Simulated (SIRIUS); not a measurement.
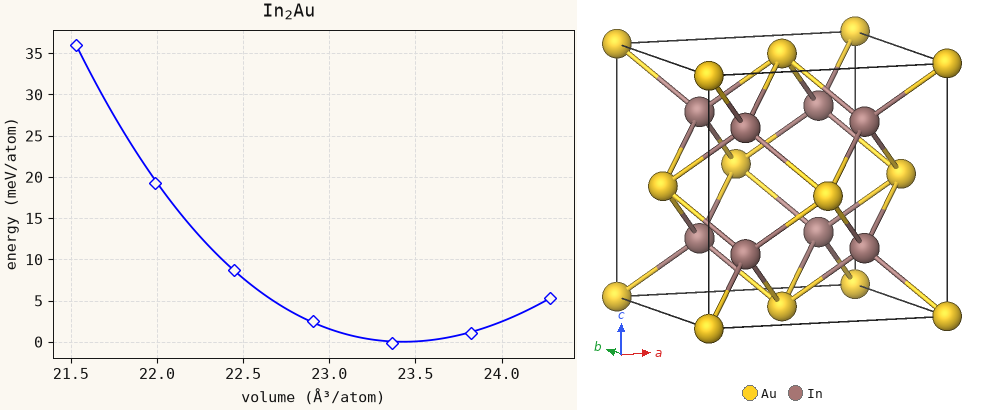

The plot gives the computed energy against volume for In₂Au, space group Fm-3m (No. 225). The conventional cell is drawn beside the plot.

Structure:
```
Au In
1.0
     0.00000    3.25100    3.25100
     3.25100    0.00000    3.25100
     3.25100    3.25100    0.00000
Au In
1 2
Direct
  0.00000 0.00000 0.00000
  0.75000 0.75000 0.75000
  0.25000 0.25000 0.25000
```

How it was computed, with SIRIUS 7.12.0: all-electron LAPW DFT, no spin polarisation; energies at scaled volumes of the given cell, shape and fractions fixed, counted from the fit's minimum, third-order Birch-Murnaghan fit. Level: PBEsol.

- k mesh: 7×7×7
- occupations: Fermi–Dirac
- smearing width: 0.05 eV
- potentials: all electron FP LAPW
- program settings: basis apw+lo standard, gk cutoff 3.52 1/bohr, pw cutoff 20 1/bohr

### How stiff is the solid, and where is its volume at rest?

A third-order Birch–Murnaghan fit gives V0 = 23.43 Å³/atom, B0 = 60.1 GPa.

Note: spin-orbit coupling left out, heavy elements.

Timing: a run of the PBEsol equation of state behind this (3 atoms in its input) needed 9.3 min on one thread of AMD EPYC 9R45 (Zen 5). The host was shared, so the time is rough.
